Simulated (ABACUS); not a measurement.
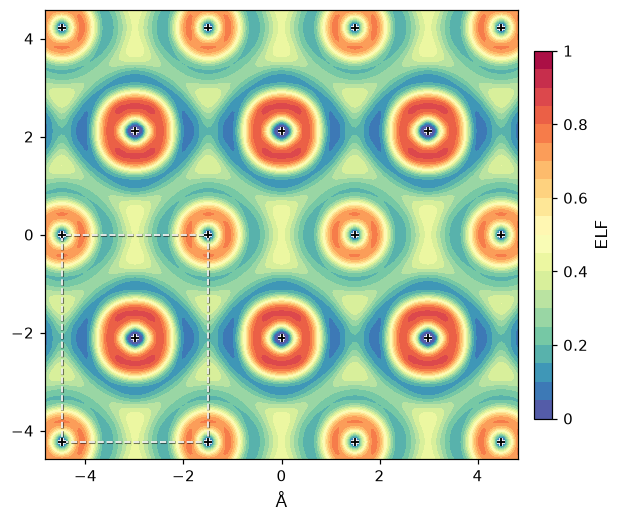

The electron localisation function on a plane through atoms (crosses mark nuclei in the plane).

All numbers below come from Kohn-Sham DFT of a periodic cell, PBE, PseudoDojo NC SR 0.4.1 PBE standard in ABACUS.

Candidates:
A. WC, a = 2.91 Å, b = 2.91 Å, c = 2.84 Å, α = 90.00°, β = 90.00°, γ = 120.00°. Space group P-6m2; computed pressure about 9 GPa in this cell.
B. TiNi, a = 2.99 Å, b = 2.99 Å, c = 2.99 Å, α = 90.00°, β = 90.00°, γ = 90.00°. Space group Pm-3m; a structure from a database of computed crystals, not necessarily the ambient phase; computed pressure about 5 GPa in this cell; spin-polarised, but the moments vanished.

> Which candidate gave the map?

Candidate B: TiNi on the (11̄0) plane of the conventional cell, which holds Ni and Ti. Ti–Ni (2.59 Å): the ELF is about 0.25 at the midpoint: no localised pair shows between them.

Of two timed runs behind this (PBE single point; inputs of 2 atoms), the shorter took 5.3 s of wall time and the longer 11 s, on 4 to 8 MPI ranks of Intel Xeon 6975P-C (Granite Rapids) or Intel Xeon Platinum 8259CL (Skylake/Cascade Lake). The hosts were shared with other jobs.
